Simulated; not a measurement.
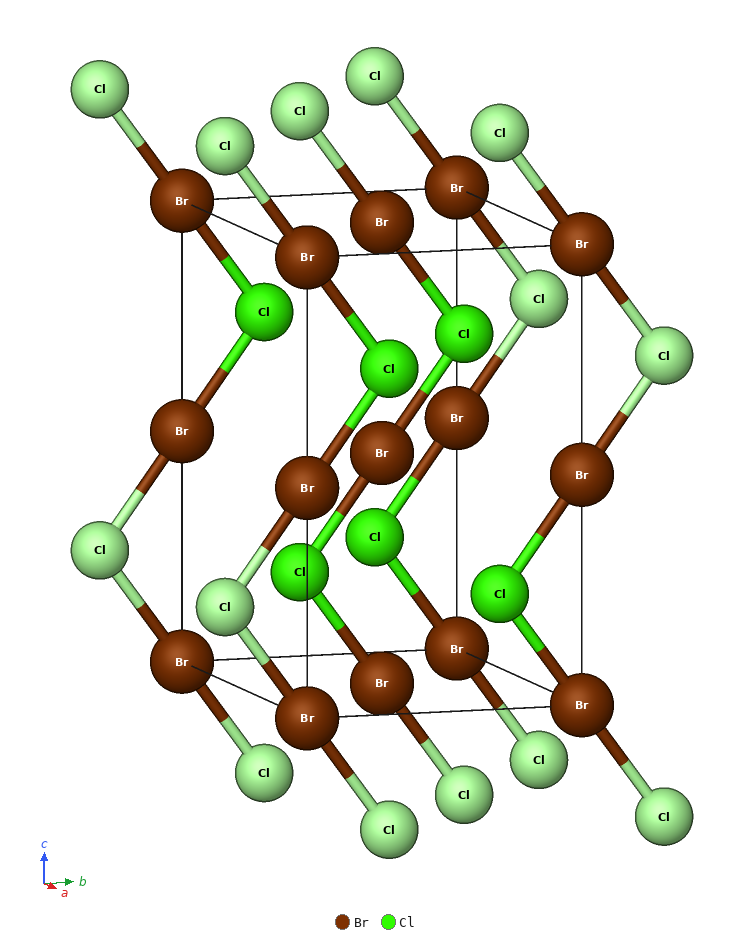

Ball-and-stick representation of a periodic structure, projected slightly off an axis. One conventional unit cell is framed, with atoms on its boundary repeated. Atoms of adjacent cells appear where they bond to atoms in the box, in fainter colours. Cell: a = 6.71 Å, b = 4.78 Å, c = 7.72 Å, α = 90.00°, β = 90.00°, γ = 90.00°.

The structure was taken from a structure listed in the Materials Project. Earlier steps of the study may have refined or changed the cell and positions. It was run through an electronic-structure code as a DFT input.

> Caption:

The material is BrCl. The symmetry is that of Cmcm (No. 63), on a base-centred orthorhombic lattice. In the cell are 4 Br, 4 Cl, which makes 4 formula units. The coordination shell of Br holds two Cl in a linear arrangement at about 2.4 Å. Cl bonds to two Br in a bent arrangement at about 2.4 Å. The bonds build BrCl chains along [001].

All computed values are from DFT r2SCAN, scalar-relativistic, plane waves, PAW. Settings: plane-wave cutoff 500 eV, k-points about 0.20 Å⁻¹ apart, Gaussian smearing of 0.02 eV, no spin polarisation.

> Does it come out as a metal, or with a gap?

A semiconductor at this level, with a gap of 2.02 eV, indirect.

> How charged are the atoms, by the Bader scheme?

Br +0.19 e; Cl -0.19 e.

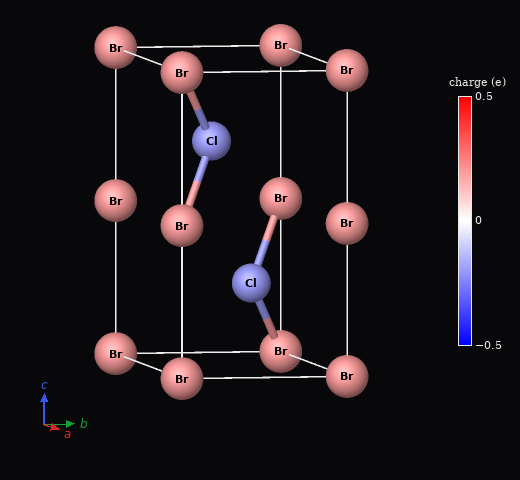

The atoms coloured by those charges. The run's cell of 4 atoms is drawn, so axes and origin can differ from the first picture.

> Can this geometry be taken as optimised?

Yes. All forces vanish to within 0.01 eV/Å. The pressure is 0.0 GPa, close to zero.

Time and hardware: the r2SCAN single point behind this (4 atoms in its input) took 95 s of wall time on one thread of Arm Neoverse V2. Command: `dft run input.yaml --threads 1 --pin off --max-ram 2560MiB --backend cpu --events-out ev --progress --plain --runs-dir out`. The host was shared, and the program was a development build.
